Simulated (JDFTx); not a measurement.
## Energy of HfBe2 along an even scaling of the cell

System: HfBe2 (P6/mmm, 3 atoms in the cell).
Method: Kohn-Sham DFT of a periodic cell, PBEsol, PseudoDojo-SR-PBEsol-0.4.1-standard, no spin polarisation (JDFTx 1.7.0 (patched build)).

The 7 runs differ only in the geometry, by an even scaling of the cell at fixed fractional positions. The structure derives from a Materials Project entry.

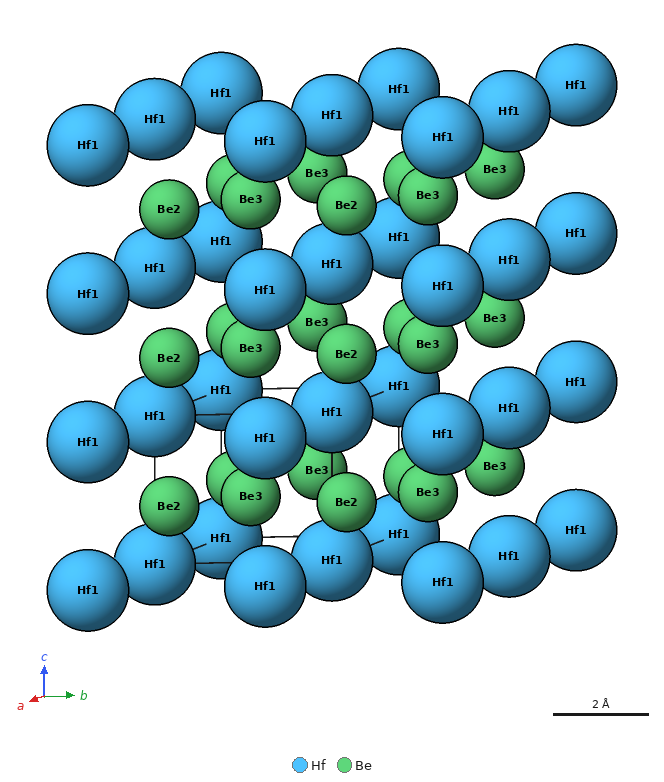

Figure 1. The structure of run 4 (spheres-only view of the cell of the calculation, repeated 2 × 2 × 3, seen slightly off an axis; atoms are numbered from 1 in the order of the input). An atom can appear more than once, as a periodic image.

## Input of run 4
```
lattice \
    7.1422224053    -3.5711112026     0.0000000000 \
    0.0000000000     6.1853460424     0.0000000000 \
    0.0000000000     0.0000000000     5.9903528245
coords-type Lattice
ion Hf     0.0000000000     0.0000000000     0.0000000000 1
ion Be     0.6666666667     0.3333333333     0.5000000000 1
ion Be     0.3333333333     0.6666666667     0.5000000000 1

ion-species pseudo/Hf.upf
ion-species pseudo/Be.upf
elec-cutoff 44 352
elec-ex-corr gga-PBEsol
kpoint-folding 8 8 8
elec-smearing Fermi 0.0018374661
elec-n-bands 16
electronic-SCF nIterations 100 energyDiffThreshold 1e-09
electronic-minimize nIterations 30 energyDiffThreshold 1e-7
forces-output-coords Cartesian

dump-name run.$VAR
dump End Ecomponents EigStats BandEigs Kpoints Forces Stress ElecDensity Dtot KEdensity
```

Command:
```bash
jdftx -c 1 -i HfBe2.in -o HfBe2.out
```

Run 5 differs from it as follows:
```diff
-    7.1422224053    -3.5711112026     0.0000000000 \
-    0.0000000000     6.1853460424     0.0000000000 \
-    0.0000000000     0.0000000000     5.9903528245
+    7.1895232699    -3.5947616349     0.0000000000 \
+    0.0000000000     6.2263097929     0.0000000000 \
+    0.0000000000     0.0000000000     6.0300251915
```

## Results, with one run withheld

| run | volume per atom (Å³) | free energy per atom, from the lowest run given (meV) | pressure (GPa) |
| --- | --- | --- | --- |
| 1 | 12.287 | 12.47 | 6.93 |
| 2 | 12.549 | 3.76 | 3.75 |
| 3 | 12.810 | 0.00 | 0.85 |
| 4 | 13.072 | 0.74 | −1.77 |
| 5 | 13.333 | ? | ? |
| 6 | 13.595 | 14.13 | −6.33 |
| 7 | 13.856 | 26.06 | −8.31 |

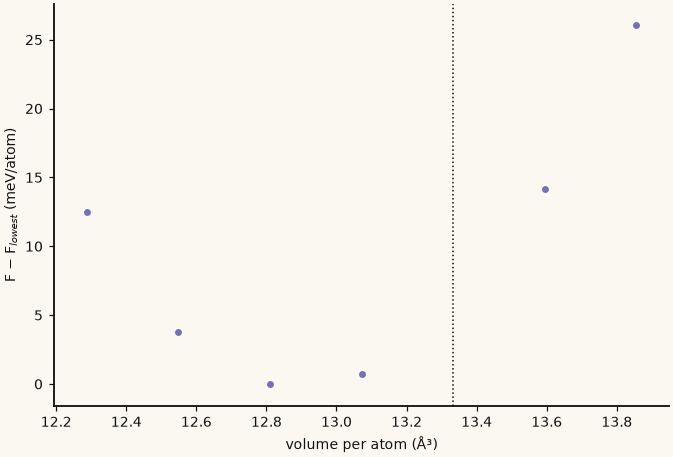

Figure 2. Free energy per atom of the runs given; the dotted line marks run 5.

Estimate the energy of run 5 from the others.

A cubic polynomial in V^(−2/3) (the Birch–Murnaghan form), fitted to the 6 runs given, misses them by under 0.01 meV per atom. With x = V^(−2/3) − 0.18079 Å⁻², it reads F = 0.17124 − 763.21 x + 3.6158e+05 x² − 3.8152e+05 x³ (meV per atom). At run 5 it gives 5.56 meV per atom, and the run itself gives 5.58. The slope of the fit gives a pressure −dF/dV of −4.13 GPa there, and the run prints −4.16 GPa. The fit has its minimum at 12.896 Å³ per atom, where V d²F/dV² gives 132 GPa. Cell shape and fractional positions are held, so this is the stiffness under even scaling; the relaxed bulk modulus wasn't computed.

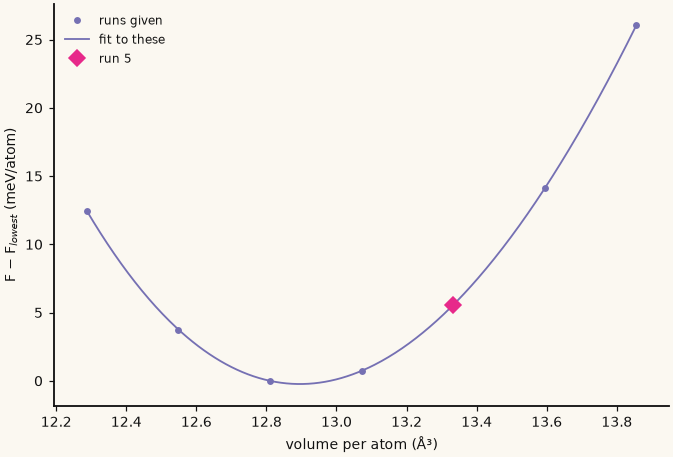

Figure 3. The fit and the withheld run.

## Some lines of the output (run 5)
```
[...]
unit cell volume = 269.929
     Etot =      -77.9162880114017184
        F =      -77.9167579050287031
	HOMO-LUMO gap: +0.004345
	Optical gap  : +0.012466 at state 37 ( [ +0.125000 +0.375000 +0.250000 ] spin 0 )
```

Notes: Spin–orbit coupling is left out, which matters for Hf.

Time and hardware: 7 timed runs behind this (PBEsol equation of state; inputs of 3 atoms) took 96 s to 2.2 min of wall time each (median 1.8 min), on one thread of AMD EPYC 7R43 (Zen 3). The hosts were shared with other jobs, which can slow a run.
